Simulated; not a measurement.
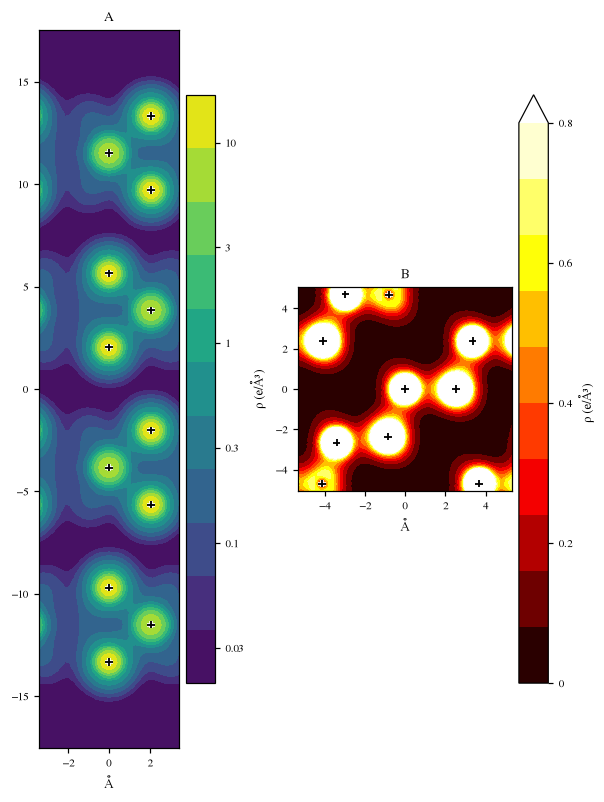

The valence charge density (pseudo) of 2 systems, each on a plane through atoms (crosses mark nuclei in the plane).

All numbers below come from an electronic-structure code, DFT PBE, scalar-relativistic, plane waves, PAW.

System 1: Ga16BAs15 (cell with a defect), the (011̄) plane of the calculation cell. 

```
Ga B As
1.0
    -5.74538   -5.74538    5.74538
     5.74538   -5.74538   -5.74538
     5.74538    5.74538    5.74538
Ga B As
16 1 15
Direct
  0.24981 0.53344 0.24973
  0.00230 0.50250 0.50190
  0.49735 0.24969 0.24975
  0.24979 0.24984 0.49734
  0.99761 0.25033 0.75005
  0.75000 0.49776 0.74991
  0.50201 0.50249 0.00227
  0.03337 0.75020 0.24979
  0.74952 0.99758 0.24974
  0.46619 0.96653 0.46624
  0.24984 0.99762 0.74962
  0.00227 0.00226 0.00223
  0.75012 0.25031 0.99760
  0.74951 0.74995 0.49727
  0.49732 0.75001 0.74947
  0.24970 0.75002 0.03314
  0.24983 0.74980 0.24965
  0.00159 0.75004 0.49512
  0.49516 0.50158 0.24971
  0.24985 0.50169 0.49507
  0.00443 0.50458 0.75598
  0.74984 0.75002 0.74979
  0.49512 0.74994 0.00143
  0.00152 0.99542 0.24973
  0.74983 0.25002 0.24974
  0.49803 0.24355 0.49798
  0.24979 0.24991 0.74965
  0.00449 0.25634 0.00434
  0.75624 0.50466 0.00436
  0.74342 0.99822 0.49799
  0.49813 0.99830 0.74345
  0.24977 0.99528 0.00144
```

System 2: Te2Mo (slab), the (110) plane of the calculation cell, a cut from vacuum to vacuum. Computed without spin polarisation.

```cif
data_structure
_symmetry_space_group_name_H-M 'P 1'
_symmetry_Int_Tables_number 1
_cell_length_a 3.5564
_cell_length_b 3.5564
_cell_length_c 74.3755
_cell_angle_alpha 90.000
_cell_angle_beta 90.000
_cell_angle_gamma 120.000
_cell_volume 814.69
loop_
_atom_site_label
_atom_site_type_symbol
_atom_site_fract_x
_atom_site_fract_y
_atom_site_fract_z
_atom_site_occupancy
Te1 Te 0.33333 0.66667 0.32096 1
Mo1 Mo 0.66667 0.33333 0.34526 1
Te2 Te 0.33333 0.66667 0.36957 1
Te3 Te 0.66667 0.33333 0.42412 1
Mo2 Mo 0.33333 0.66667 0.44842 1
Te4 Te 0.66667 0.33333 0.47273 1
Te5 Te 0.33333 0.66667 0.52727 1
Mo3 Mo 0.66667 0.33333 0.55158 1
Te6 Te 0.33333 0.66667 0.57588 1
Te7 Te 0.66667 0.33333 0.63043 1
Mo4 Mo 0.33333 0.66667 0.65474 1
Te8 Te 0.66667 0.33333 0.67904 1
```

### Match each panel to its system.

Panel A is system 2, Te2Mo: the plane holds Te and Mo. Te–Mo (2.74 Å): ρ is about 0.44 e/Å³ halfway. Panel B is system 1, Ga16BAs15: the plane holds Ga, B and As. Ga–B (2.16 Å): the density is about 0.52 e/Å³ at the midpoint.

Wall-clock times: PBE relaxation (32 atoms), 3.5 min; PBE cell relaxation (12 atoms), 6.2 min. They ran on 8 threads of Intel Xeon at 2.5 GHz (Skylake/Cascade Lake). Launch command: `dft run input.yaml --threads 8 --pin off --max-ram 22528MiB --backend cpu --events-out ev --progress --plain --runs-dir out`. Each time covers all that its run computed. The hosts were shared, and the program was a development build.
